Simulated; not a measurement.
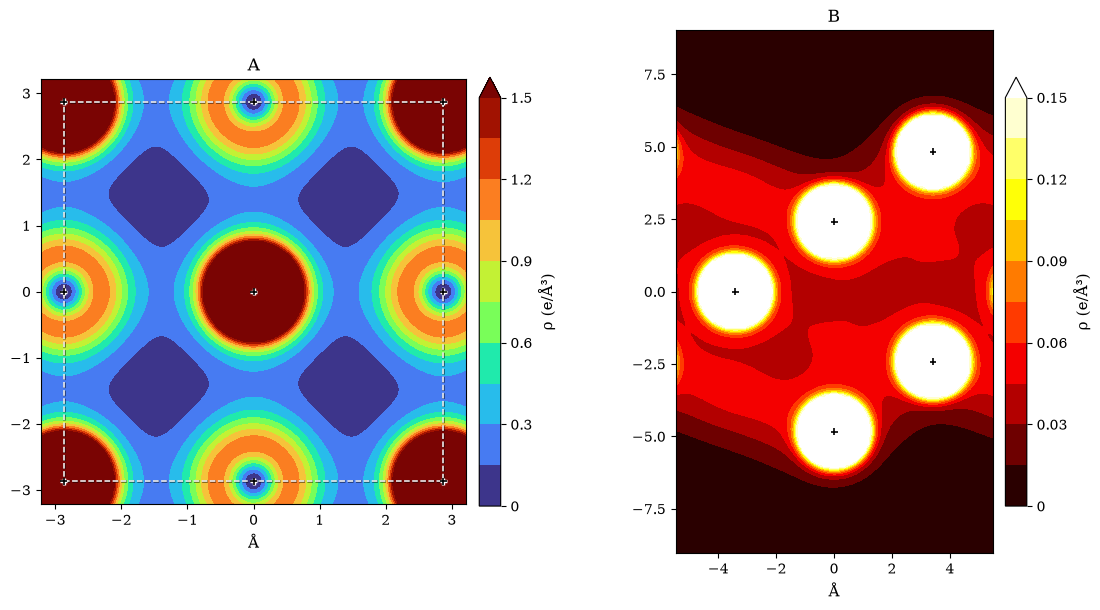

The valence electron density of 2 systems, each on a plane through atoms (crosses mark nuclei in the plane).

Theory: DFT PBEsol, scalar-relativistic, plane waves, PAW.

System 1: Sr (slab), the (100) plane of the calculation cell, a cut from vacuum to vacuum. 

```
Sr
1.0
     4.18313    0.00000    0.00000
     0.00000   10.24653    0.00000
     0.00000    0.00000   24.66052
Sr
9
Direct
  0.50000 0.66667 0.30413
  0.00000 0.33333 0.35310
  0.50000 0.00000 0.40206
  0.00000 0.66667 0.45103
  0.50000 0.33333 0.50000
  0.00000 0.00000 0.54897
  0.50000 0.66667 0.59794
  0.00000 0.33333 0.64690
  0.50000 0.00000 0.69587
```

System 2: SnS, the (001) plane of the conventional cell. Space group Fm-3m.

```
CELL_PARAMETERS angstrom
5.73941 0.00000 0.00000
0.00000 5.73941 0.00000
0.00000 0.00000 5.73941
ATOMIC_POSITIONS crystal
Sn 0.50000 0.00000 0.00000
Sn 0.00000 0.50000 0.00000
Sn 0.00000 0.00000 0.50000
Sn 0.50000 0.50000 0.50000
S 0.00000 0.00000 0.00000
S 0.50000 0.50000 0.00000
S 0.50000 0.00000 0.50000
S 0.00000 0.50000 0.50000
```

Which map belongs to which system?

Panel A is system 2, SnS: the plane holds Sn and S. Sn–S (2.87 Å): ρ is about 0.26 e/Å³ halfway. Panel B is system 1, Sr: the plane holds Sr. Sr–Sr (4.18 Å): ρ at the midpoint is about 0.05 e/Å³.

Wall time of the runs: PBEsol cell relaxation (2 atoms), 6 s on one thread of Arm Neoverse V2; PBEsol single point (9 atoms), 2.2 min on one thread (processor not recorded). Launch command of the longer: `dft run input.yaml --threads 1 --pin off --max-ram 3072MiB --backend cpu --events-out ev --progress --plain --runs-dir out`. This isn't a like-for-like benchmark. Some hosts were shared with other jobs. The program was a development build.
